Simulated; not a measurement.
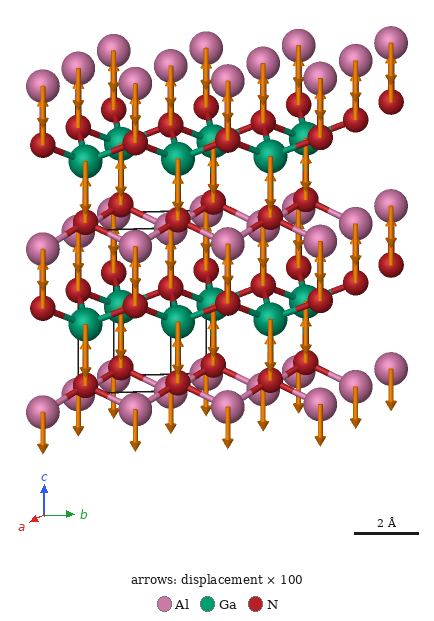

A relaxation of a crystal of AlGaN2 (set up in P3m1). The starting structure is drawn; orange arrows show the displacements (the part carried along by the change of the cell is left out), magnified 100 times.

A ball-and-stick model of the cell of the calculation, repeated 2 × 3 × 2 with one cell outlined, seen slightly off an axis.

Case: biaxial strain in the a-b plane of -6.0 %; c and atoms relaxed.

Computed with DFT PBEsol, scalar-relativistic, plane waves, PAW. Settings: plane-wave cutoff 420 eV; k-point mesh 12 × 12 × 6; occupations gaussian; smearing width 0.02 eV; no spin polarisation; cell relaxed at fixed a, b, gamma; force threshold 0.008 eV/Å; at most 40 steps.

**What happened in the run?**

After 5 accepted moves (7 points after the start) the energy has fallen by 19.9 meV per cell of the calculation. Largest force component: 0.55 eV/Å at the start, 0.00018 eV/Å at the end. The pressure goes from 21.53 to 21.91 GPa. The SCF was repeated twice at an unchanged geometry on a basis and grid sized afresh for the cell, which shifted the energy by 0.7 meV per cell of the calculation at most. The largest move relative to the cell is that of the Ga atom, 0.017 Å along −c. By element the largest moves are Ga 0.017 Å, N 0.016 Å, Al 0.014 Å. The volume changes by −0.5 %, with a = b unchanged at 2.958 Å, c 5.280 → 5.251 Å (−0.5 %). Near-neighbour distances that change, for instance: Ga–N 1.970 → 1.927 Å, Al–N 1.910 → 1.870 Å, Ga–N 1.865 → 1.876 Å, Al–N 1.828 → 1.837 Å. The space group stays P3m1 (No. 156).

Run time: the PBEsol cell relaxation behind this (4 atoms in its input) needed 55 s (wall time) on one thread of Intel Xeon Platinum 8488C (Sapphire Rapids), with a peak memory of 0.44 GiB. The command was `dft run input.yaml --threads 1 --pin off --max-ram 2560MiB --backend cpu --events-out ev --progress --plain --runs-dir out`. The host was shared with other jobs. The program was a development build.
